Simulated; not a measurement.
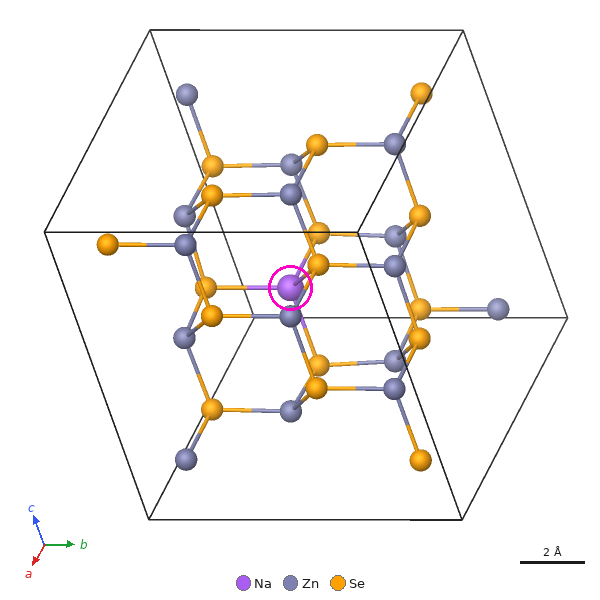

The figure gives a ball-and-stick picture of the atoms, viewed from a general direction. Lines trace the edges of the supercell. The host is ZnSe, in a cell of 32 sites, and the cell carries a charge of -1. A ring marks the defect's site.

Q: Which defect is modelled here, and what are its neighbours?

A: Sodium on a zinc site (a substitutional impurity). It is bonded to four Se in a tetrahedral arrangement at about 2.7 Å.

The atoms were relaxed in the host's cell with DFT PBE, scalar-relativistic, plane waves, PAW.

Timing: the PBE relaxation behind this (32 atoms in its input) took 45 s (wall time) on 8 threads of Arm Neoverse V1, with a peak memory of 2.3 GiB. The machine was shared, so the time is rough. The program was a development build.
